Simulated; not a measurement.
Cell and atoms:

```xyz
12
Lattice="5.2720 0.0000 0.0000 0.0000 5.0618 0.0000 0.0000 0.0000 5.0840" Properties=species:S:1:pos:R:3 pbc="T T T"
Zr    0.1627    3.7101    3.8005
Zr    2.7987    1.3517    3.8005
Zr    5.1093    1.3517    1.2585
Zr    2.4733    3.7101    1.2585
O     1.2219    2.3382    2.5361
O     1.9375    4.7067    3.0993
O     4.5735    0.3551    3.0993
O     3.8580    2.7235    2.5361
O     0.6985    4.7067    0.5573
O     4.0501    2.7235    5.0781
O     3.3345    0.3551    0.5573
O     1.4141    2.3382    5.0781
```

Describe what this structure looks like.

The structure is one of ZrO₂. Space group: Pca2_1 (No. 29). Lattice: primitive orthorhombic. The cell has 12 atoms, namely 4 Zr, 8 O. Zr bonds to seven O at 2.04 to 2.25 Å. O takes two kinds of site: 4a with four Zr in a distorted tetrahedral arrangement at 2.13 to 2.25 Å; 4a with three Zr at 2.04 to 2.16 Å. Some metal-metal contacts may not be counted. The bonds build a three-dimensional framework.

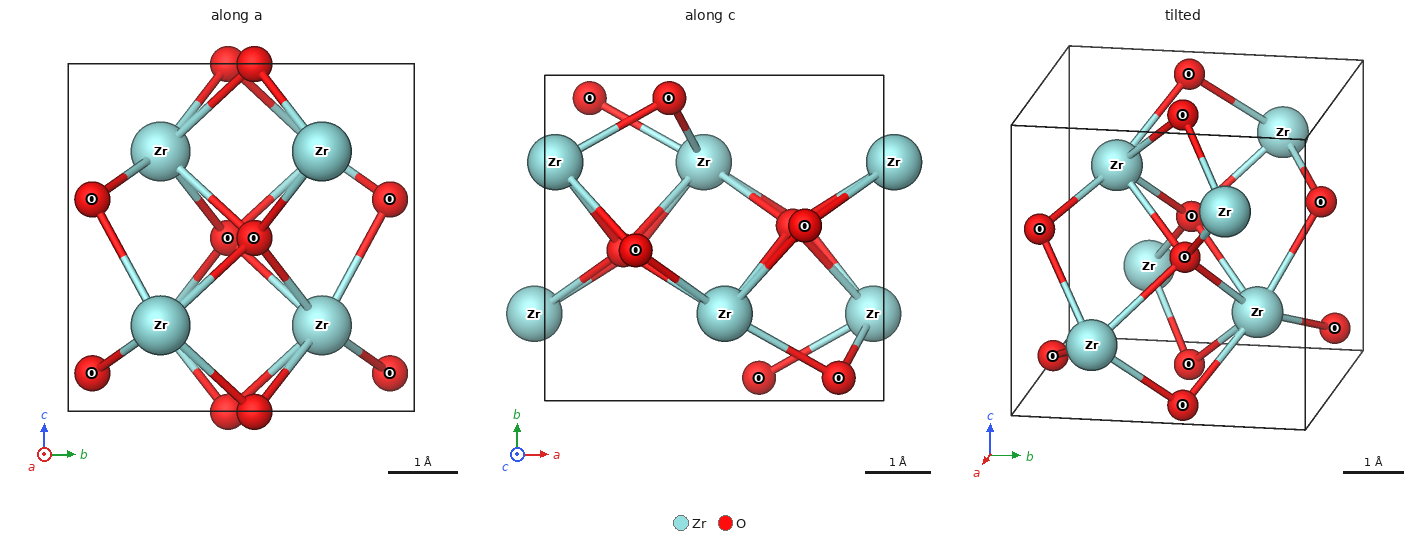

Ball-and-stick drawing of the structure, looking along the a axis, along the c axis and slightly off an axis. Lines trace the edges of the conventional unit cell.

It goes back to a structure listed in the Materials Project. Earlier steps of the study may have refined or changed the cell and positions. It went into a calculation with the program.

Cost: the r2SCAN+rVV10 single point behind this (12 atoms in its input) took 4 s of wall time on one NVIDIA H100 GPU, with 2 threads of AMD EPYC 7R13 (Zen 3). The host was shared with other jobs. The program was a development build.
